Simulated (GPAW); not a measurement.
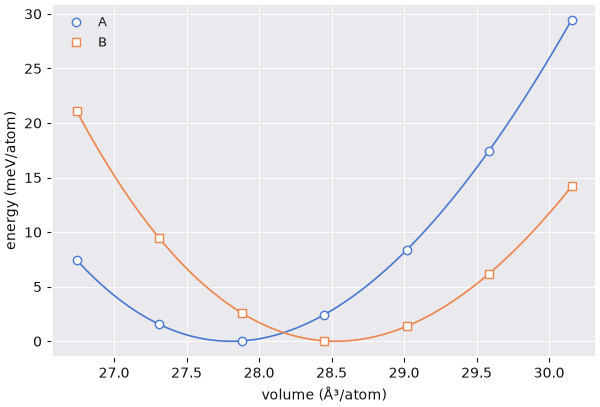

The figure compares two calculations of the energy against volume, each curve from its own zero. The first is for TmSb, space group Fm-3m (No. 225).

The cell holds 2 atoms.

Method: PAW DFT in plane waves, on a grid or in atomic orbitals, collinear spins; energies at scaled volumes of the given cell, shape and fractions fixed, counted from the fit's minimum, third-order Birch-Murnaghan fit (GPAW 26.7.0). Level: LDA, collinear spin.

```tsv
setting	value
k mesh	5×5×5
occupations	Fermi–Dirac
smearing width	0.05 eV
potentials	GPAW PAW data sets (gpaw data 1.2.1)
wave cutoff	800 eV
program settings	basis pw
```

In the second, the level changes from LDA without Hubbard U: Tm f 7 eV to LDA with Hubbard U: Tm f 7 eV.

Question: Which of A and B is the second calculation, and what did the change do?

Answer: B. The equilibrium volume rises from 27.81 to 28.53 Å³/atom (+2.6 %) and the bulk modulus hardly changes (54.7 and 54.0 GPa).

For both, limits of the calculation: compensation charges of f shells cut short; may lie on a higher state.

V0 and the bulk modulus come from third-order Birch–Murnaghan fits.

Wall-clock times with 2 atoms in the input: LDA equation of state, 3.4 min; LDA+U equation of state, 4.3 min. They ran on one thread of AMD EPYC 9R45 (Zen 5). The times give a sense of scale, and aren't a controlled comparison. The hosts were shared, so the times are rough.
